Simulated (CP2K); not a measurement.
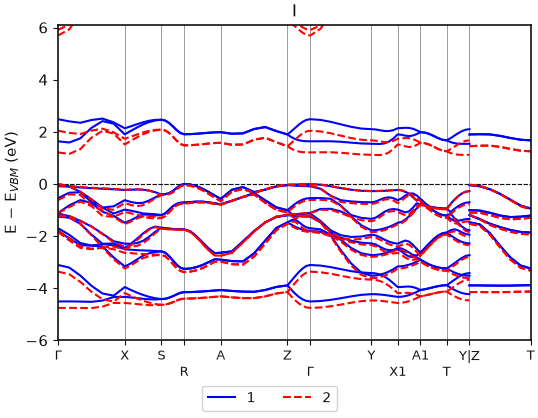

Band structures of I, space group Cmce (No. 64), 4 atoms in the primitive cell (a = 4.35 Å, b = 4.35 Å, c = 9.79 Å, α = 90.00°, β = 90.00°, γ = 66.76°), by two methods on the same cell. Each is counted from its own valence-band top.

Which curve is which? The methods: LDA, TB-mBJ.

1 is TB-mBJ; 2 is LDA. TB-mBJ gives a gap of 1.53 eV along the path and LDA gives a gap of 1.11 eV along the path.

Settings. TB-mBJ: POTENTIAL_UZH I GTH-PBE-q7; TZVP-MOLOPT-PBE-GTH basis, no spin polarisation, no spin-orbit coupling, 7×7×3 k mesh, Fermi-Dirac smearing of 0.05 eV (CP2K 2026.2). LDA: GTH_POTENTIALS I GTH-PADE-q7; TZVP-MOLOPT-PBE-GTH basis, no spin polarisation, no spin-orbit coupling, 7×7×3 k mesh, Fermi-Dirac smearing of 0.1 eV (CP2K 2026.2).

In reduced coordinates of the cell that was run, X is (0.359, −0.359, 0), S is (0, −0.5, 0), R is (0, −0.5, −0.5), A is (0.359, −0.359, −0.5), Z is (0, 0, −0.5), Y is (−0.5, −0.5, 0), X1 is (−0.359, −0.641, 0), A1 is (−0.359, −0.641, −0.5) and T is (−0.5, −0.5, −0.5). The basis of atomic orbitals isn't converged, which shifts gaps and empty levels. Spin-orbit coupling is left out, which matters for I. TB-mBJ: this is a model potential without an energy functional, so only levels have meaning. TB-mBJ: the potentials were made for another functional. LDA, GGA and most meta-GGA functionals understate gaps.

Wall-clock times with 4 atoms in the input: LDA band structure, 4.8 s; TB-mBJ band structure, 12 s. They ran on 4 MPI ranks of Intel Xeon 6975P-C (Granite Rapids). Launch command: `OMP_NUM_THREADS=1 mpirun -n 4 cp2k.psmp -i i_bands.inp -o i_bands.out`. Each time covers all that its run computed. The hosts were shared with other jobs.
